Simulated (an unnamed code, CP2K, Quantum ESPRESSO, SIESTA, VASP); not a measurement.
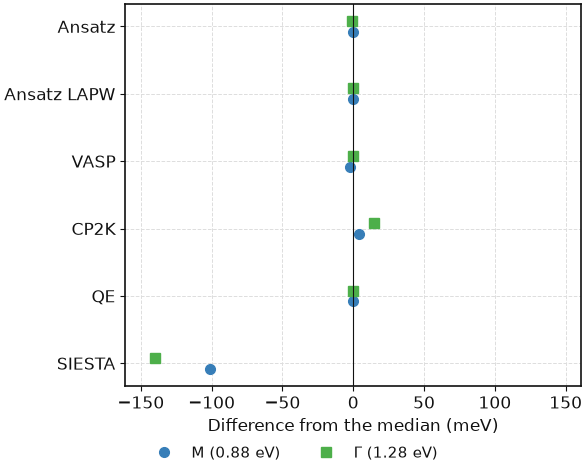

Lowest conduction level at each named k point, counted from the valence-band top at Γ, for ZrSeS, space group P1 (No. 1), 3 atoms in the cell, atoms moved at random, drawn with an rms of 0.05 Å; a = 3.75 Å, b = 3.75 Å, c = 6.23 Å, α = 90.00°, β = 90.00°, γ = 120.00°. Six runs by five programs used PBE (no spin polarisation, no spin-orbit coupling) on the same cell and 8×8×5 k mesh. The plot shows each result less the median of the plane-wave and all-electron runs, which the legend gives. In reduced coordinates of the cell that was run, M is (0.5, 0, 0). The smallest gap over all k points computed is less than these values: 0.73 eV in the unnamed code, from the valence top at Γ to the conduction bottom at (−0.5, 0, 0.4) in reduced coordinates.

Question: How well do the programs agree?

Answer: The plane-wave and all-electron programs (unnamed code, Quantum ESPRESSO, unnamed-code LAPW and VASP) agree within 3 meV at these points; their potentials differ as well, also in the shells treated as valence.

```
         program          kind  valence electrons  M (eV)  Γ (eV)
          SIESTA   local basis                 34   0.774   1.143
Quantum ESPRESSO   plane waves                 24   0.875   1.283
            CP2K   local basis                 24   0.879   1.298
            VASP   plane waves                 24   0.873   1.283
    unnamed LAPW  all-electron                  –   0.875   1.283
         unnamed   plane waves                 34   0.875   1.282
```

Settings. PseudoDojo 0.4 standard (PBE files), Fermi-Dirac smearing of 0.05 eV (SIESTA 5.4.2). SSSP 1.3 efficiency PBE, 748 eV cutoff, Fermi-Dirac smearing of 0.05 eV (Quantum ESPRESSO). POTENTIAL_UZH Zr GTH-PBE-q12, Se GTH-PBE-q6, S GTH-PBE-q6; TZVP-MOLOPT-PBE-GTH basis, Fermi-Dirac smearing of 0.05 eV (CP2K 2026.2). VASP PAW PBE potentials, release 64 (Zr_sv, Se, S), 520 eV cutoff, Fermi-Dirac smearing of 0.05 eV (VASP 6.6.1). all-electron LAPW, Fermi-Dirac smearing of 0.05 eV (unnamed code). Unnamed-code PAW, 420 eV cutoff, Fermi-Dirac smearing of 0.05 eV (unnamed code).

Spin-orbit coupling is left out, which matters for Se. LDA, GGA and most meta-GGA functionals understate gaps. The cell comes from a database of computed structures, and whether it is the stable form of this composition wasn't checked. CP2K and SIESTA: the basis of atomic orbitals isn't converged, which shifts gaps and empty levels.

Wall time of the runs with 3 atoms in the input: PBE single point in the unnamed code (2 runs), 14 s to 2.1 min each on 2 threads. Each time covers all that its run computed. The hosts were shared, so the times are rough. The unnamed code was a development build. Quantum ESPRESSO was version 7.5.
